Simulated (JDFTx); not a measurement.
Run report: TaC, geometry relaxation (part 2 of 2)

The same run, continued: TaC (2 atoms in the cell); Kohn-Sham DFT of a periodic cell, PBE with D3(BJ), PseudoDojo-SR-PBE-0.5-standard, no spin polarisation (JDFTx 1.7.0 (patched build)); cutoff 1115.67 eV, 10×10×10 k-mesh, fermi-dirac of 0.05 eV. The structure derives from an entry of the Crystallography Open Database.

Geometry of the input (Å; fractional positions):
```
0.0000  2.2230  2.2230
2.2230  0.0000  2.2230
2.2230  2.2230  0.0000
Ta 0.0000  0.0000  0.0000
C  0.5000  0.5000  0.5000
```

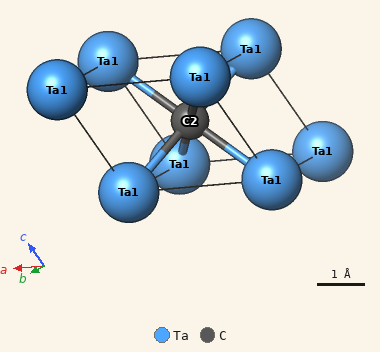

*The geometry at step 2 of the log (ball-and-stick view of the cell of the calculation, seen at an oblique angle; atoms are numbered from 1 in the order of the input).*

## The program's output, continued
```
# Forces in Cartesian coordinates:
force Ta   0.000000000000000   0.000000000000000  -0.000000000000000 1
force C  -0.000000000000000  -0.000000000000000   0.000000000000000 1

# Energy components:
   Eewald =      -57.2291484837906594
       EH =        7.1850890777986303
     Eloc =      -29.8373998035143089
      Enl =        4.4330305848738680
     EvdW =       -0.0340382977955269
      Exc =      -16.9965879082685341
 Exc_core =        6.3304775060154093
       KE =       21.2735093741725834
-------------------------------------
     Etot =      -64.8750679505085657
       TS =        0.0000915450255852
-------------------------------------
        F =      -64.8751594955341488

LatticeMinimize: Iter:   1  F: -64.875159495534149  |grad|_K:  9.048e-04  alpha:  1.000e+00  linmin: -1.000e+00

#--- Lowdin population analysis ---
# oxidation-state Ta +0.810
# oxidation-state C -0.760

Computing DFT-D3 correction:
# coordination-number Ta 16.564
# coordination-number C 6.017
# diagonal-C6 Ta 458.77
# diagonal-C6 C 18.21
EvdW_6 =   -0.018091
EvdW_8 =   -0.016005

-------- Electronic minimization -----------
Will mix electronic density at each iteration.
	FillingsUpdate:  mu: +0.734424318  nElectrons: 17.000000
	FillingsUpdate:  mu: +0.735733563  nElectrons: 17.000000
SCF: Cycle:  0   F: -64.875161368983186   dF: -6.889e-07   |Residual|: 4.312e-04   |deigs|: 5.970e-06
	FillingsUpdate:  mu: +0.735704087  nElectrons: 17.000000
SCF: Cycle:  1   F: -64.875161726345581   dF: -3.574e-07   |Residual|: 8.610e-05   |deigs|: 7.009e-05
	FillingsUpdate:  mu: +0.735706258  nElectrons: 17.000000
SCF: Cycle:  2   F: -64.875161732285093   dF: -5.940e-09   |Residual|: 4.631e-05   |deigs|: 4.439e-06
	FillingsUpdate:  mu: +0.735707220  nElectrons: 17.000000
SCF: Cycle:  3   F: -64.875161733514318   dF: -1.229e-09   |Residual|: 9.073e-06   |deigs|: 2.895e-06
	FillingsUpdate:  mu: +0.735708079  nElectrons: 17.000000
SCF: Cycle:  4   F: -64.875161733759711   dF: -2.454e-10   |Residual|: 7.071e-06   |deigs|: 3.981e-06
	FillingsUpdate:  mu: +0.735708676  nElectrons: 17.000000
SCF: Cycle:  5   F: -64.875161733825749   dF: -6.604e-11   |Residual|: 3.092e-06   |deigs|: 2.323e-06
SCF: Converged (|Delta E|<1.000000e-09 for 2 iters).

Setting wave functions to eigenvectors of Hamiltonian

Computing DFT-D3 correction:
# coordination-number Ta 16.564
# coordination-number C 6.017
# diagonal-C6 Ta 458.77
# diagonal-C6 C 18.21
EvdW_6 =   -0.018091
EvdW_8 =   -0.016005
# Lattice vectors:
R =
[            0      4.19808      4.19808  ]
[      4.19808            0      4.19808  ]
[      4.19808      4.19808            0  ]
unit cell volume = 147.973

# Strain tensor in Cartesian coordinates:
[ -0.000662565            0            0  ]
[            0 -0.000662565            0  ]
[            0            0 -0.000662565  ]

# Stress tensor in Cartesian coordinates [Eh/a0^3]:
[ -1.47857e-07            0            0  ]
[            0 -1.47857e-07            0  ]
[            0            0 -1.47857e-07  ]

# Ionic positions in lattice coordinates:
ion Ta   0.000000000000000  -0.000000000000000   0.000000000000000 1
ion C   0.500000000000000   0.500000000000000   0.500000000000000 1

# Forces in Cartesian coordinates:
force Ta  -0.000000000000000   0.000000000000000  -0.000000000000000 1
force C  -0.000000000000000   0.000000000000000   0.000000000000000 1

# Energy components:
   Eewald =      -57.2602356414048046
       EH =        7.1755901813442193
     Eloc =      -29.8006194004496692
      Enl =        4.4330109666858597
     EvdW =       -0.0340962857530282
      Exc =      -16.9983989222837977
 Exc_core =        6.3304775189505538
       KE =       21.2792010108249876
-------------------------------------
     Etot =      -64.8750705720856757
       TS =        0.0000911617400717
-------------------------------------
        F =      -64.8751617338257489

LatticeMinimize: Iter:   2  F: -64.875161733825749  |grad|_K:  7.160e-06  alpha:  1.000e+00  linmin:  1.000e+00

#--- Lowdin population analysis ---
# oxidation-state Ta +0.809
# oxidation-state C -0.759

Computing DFT-D3 correction:
# coordination-number Ta 16.563
# coordination-number C 6.017
# diagonal-C6 Ta 458.77
# diagonal-C6 C 18.21
EvdW_6 =   -0.018091
EvdW_8 =   -0.016005

-------- Electronic minimization -----------
Will mix electronic density at each iteration.
	FillingsUpdate:  mu: +0.735708676  nElectrons: 17.000000
	FillingsUpdate:  mu: +0.735698776  nElectrons: 17.000000
SCF: Cycle:  0   F: -64.875161733864019   dF: -8.228e-12   |Residual|: 3.988e-07   |deigs|: 1.246e-06
	FillingsUpdate:  mu: +0.735698785  nElectrons: 17.000000
SCF: Cycle:  1   F: -64.875161733911298   dF: -4.728e-11   |Residual|: 1.963e-06   |deigs|: 2.245e-06
SCF: Converged (|Delta E|<1.000000e-09 for 2 iters).

Setting wave functions to eigenvectors of Hamiltonian

Computing DFT-D3 correction:
# coordination-number Ta 16.563
# coordination-number C 6.017
# diagonal-C6 Ta 458.77
# diagonal-C6 C 18.21
EvdW_6 =   -0.018091
EvdW_8 =   -0.016005
# Lattice vectors:
R =
[            0      4.19809      4.19809  ]
[      4.19809            0      4.19809  ]
[      4.19809      4.19809            0  ]
unit cell volume = 147.974

# Strain tensor in Cartesian coordinates:
[ -0.000658582            0            0  ]
[            0 -0.000658582            0  ]
[            0            0 -0.000658582  ]

# Stress tensor in Cartesian coordinates [Eh/a0^3]:
[  6.88371e-08            0            0  ]
[            0  6.88371e-08            0  ]
[            0            0  6.88371e-08  ]

# Ionic positions in lattice coordinates:
ion Ta  -0.000000000000000  -0.000000000000000   0.000000000000000 1
ion C   0.500000000000000   0.500000000000000   0.500000000000000 1

# Forces in Cartesian coordinates:
force Ta  -0.000000000000000   0.000000000000000   0.000000000000000 1
force C  -0.000000000000000  -0.000000000000000   0.000000000000000 1

# Energy components:
   Eewald =      -57.2600074463887267
       EH =        7.1756700036543428
     Eloc =      -29.8009144223765112
      Enl =        4.4330144164002414
     EvdW =       -0.0340958598635488
      Exc =      -16.9983888051619054
 Exc_core =        6.3304775188553588
       KE =       21.2791740249376566
-------------------------------------
     Etot =      -64.8750705699430910
       TS =        0.0000911639682036
-------------------------------------
        F =      -64.8751617339112983

LatticeMinimize: Iter:   3  F: -64.875161733911298  |grad|_K:  3.333e-06  alpha:  1.000e+00  linmin:  1.000e+00

#--- Lowdin population analysis ---
# oxidation-state Ta +0.809
# oxidation-state C -0.759

Computing DFT-D3 correction:
# coordination-number Ta 16.563
# coordination-number C 6.017
# diagonal-C6 Ta 458.77
# diagonal-C6 C 18.21
EvdW_6 =   -0.018091
EvdW_8 =   -0.016005

-------- Electronic minimization -----------
Will mix electronic density at each iteration.
	FillingsUpdate:  mu: +0.735698785  nElectrons: 17.000000
	FillingsUpdate:  mu: +0.735702134  nElectrons: 17.000000
SCF: Cycle:  0   F: -64.875161733901990   dF: +5.556e-12   |Residual|: 2.362e-06   |deigs|: 9.668e-07
	FillingsUpdate:  mu: +0.735701963  nElectrons: 17.000000
SCF: Cycle:  1   F: -64.875161733916926   dF: -1.494e-11   |Residual|: 1.016e-06   |deigs|: 1.890e-06
	FillingsUpdate:  mu: +0.735701856  nElectrons: 17.000000
SCF: Cycle:  2   F: -64.875161733918119   dF: -1.194e-12   |Residual|: 4.207e-07   |deigs|: 1.044e-06
SCF: Converged (|Delta E|<1.000000e-09 for 2 iters).

Setting wave functions to eigenvectors of Hamiltonian

Computing DFT-D3 correction:
# coordination-number Ta 16.563
# coordination-number C 6.017
# diagonal-C6 Ta 458.77
# diagonal-C6 C 18.21
EvdW_6 =   -0.018091
EvdW_8 =   -0.016005
# Lattice vectors:
R =
[            0      4.19809      4.19809  ]
[      4.19809            0      4.19809  ]
[      4.19809      4.19809            0  ]
unit cell volume = 147.974

# Strain tensor in Cartesian coordinates:
[ -0.000659774            0            0  ]
[            0 -0.000659774            0  ]
[            0            0 -0.000659774  ]

# Stress tensor in Cartesian coordinates [Eh/a0^3]:
[ -1.66579e-08            0            0  ]
[            0 -1.66579e-08            0  ]
[            0            0 -1.66579e-08  ]

# Ionic positions in lattice coordinates:
ion Ta  -0.000000000000000  -0.000000000000000   0.000000000000000 1
ion C   0.500000000000000   0.500000000000000   0.500000000000000 1

# Forces in Cartesian coordinates:
force Ta  -0.000000000000000   0.000000000000000   0.000000000000000 1
force C  -0.000000000000000   0.000000000000000  -0.000000000000000 1

# Energy components:
   Eewald =      -57.2600757530396365
       EH =        7.1756424774386129
     Eloc =      -29.8008190706101352
      Enl =        4.4330114636745339
     EvdW =       -0.0340959873466195
      Exc =      -16.9983912760727414
 Exc_core =        6.3304775188839297
       KE =       21.2791800571513043
-------------------------------------
     Etot =      -64.8750705699207515
       TS =        0.0000911639973672
-------------------------------------
        F =      -64.8751617339181195

LatticeMinimize: Iter:   4  F: -64.875161733918119  |grad|_K:  8.066e-07  alpha:  1.000e+00  linmin:  1.000e+00
LatticeMinimize: Converged (|Delta F|<1.000000e-06 for 2 iters).

#--- Lowdin population analysis ---
# oxidation-state Ta +0.809
# oxidation-state C -0.759

Dumping 'run.eigStats' ...
	eMin: -1.790480 at state 0 ( [ +0.000000 +0.000000 +0.000000 ] spin 0 )
	HOMO: +0.734465 at state 2 ( [ +0.000000 +0.000000 +0.200000 ] spin 0 )
	mu  : +0.735702
	LUMO: +0.741379 at state 25 ( [ +0.000000 +0.300000 -0.400000 ] spin 0 )
	eMax: +1.202760 at state 45 ( [ +0.200000 +0.400000 -0.300000 ] spin 0 )
	HOMO-LUMO gap: +0.006914
	Optical gap  : +0.028980 at state 2 ( [ +0.000000 +0.000000 +0.200000 ] spin 0 )
Done!
```

## Trajectory as extended XYZ (Å, eV, eV/Å), 5 frames, from step=0 to step=4
```
2
Lattice="0.0000 2.2230 2.2230 2.2230 0.0000 2.2230 2.2230 2.2230 0.0000" Properties=species:S:1:pos:R:3:forces:R:3 step=0 energy=-1765.34299
Ta    0.0000    0.0000    0.0000    0.0000   0.0000   0.0000
C     2.2230    2.2230    2.2230    0.0000   0.0000   0.0000
2
Lattice="0.0000 2.2227 2.2227 2.2227 0.0000 2.2227 2.2227 2.2227 0.0000" Properties=species:S:1:pos:R:3:forces:R:3 step=1 energy=-1765.34302
Ta    0.0000    0.0000    0.0000    0.0000   0.0000   0.0000
C     2.2227    2.2227    2.2227    0.0000   0.0000   0.0000
2
Lattice="0.0000 2.2215 2.2215 2.2215 0.0000 2.2215 2.2215 2.2215 0.0000" Properties=species:S:1:pos:R:3:forces:R:3 step=2 energy=-1765.34308
Ta    0.0000    0.0000    0.0000    0.0000   0.0000   0.0000
C     2.2215    2.2215    2.2215    0.0000   0.0000   0.0000
2
Lattice="0.0000 2.2215 2.2215 2.2215 0.0000 2.2215 2.2215 2.2215 0.0000" Properties=species:S:1:pos:R:3:forces:R:3 step=3 energy=-1765.34308
Ta    0.0000    0.0000    0.0000    0.0000   0.0000   0.0000
C     2.2215    2.2215    2.2215    0.0000   0.0000   0.0000
2
Lattice="0.0000 2.2215 2.2215 2.2215 0.0000 2.2215 2.2215 2.2215 0.0000" Properties=species:S:1:pos:R:3:forces:R:3 step=4 energy=-1765.34308
Ta    0.0000    0.0000    0.0000    0.0000   0.0000   0.0000
C     2.2215    2.2215    2.2215    0.0000   0.0000   0.0000
```

## Results in brief

| quantity | value |
| --- | --- |
| outcome | converged |
| space group (tolerance 0.01 Å) | Fm-3m (225) |
| electrons treated | 17 |
| free energy | −1765.3431 eV |
| Fermi energy | 20.019 eV |
| gap on the k-point mesh | none (metallic) |
| pressure | 0.00 GPa |
| final volume | 21.93 Å³ |
| largest force (length of the vector) at the end | under 0.001 eV/Å |
| final cell | a = 3.142 Å, b = 3.142 Å, c = 3.142 Å, α = 60.00°, β = 60.00°, γ = 60.00° |
| hardware | 1 thread of Arm Neoverse V2, 24 GiB of memory available, shared host |

## Remarks

Spin–orbit coupling is left out, which matters for Ta.
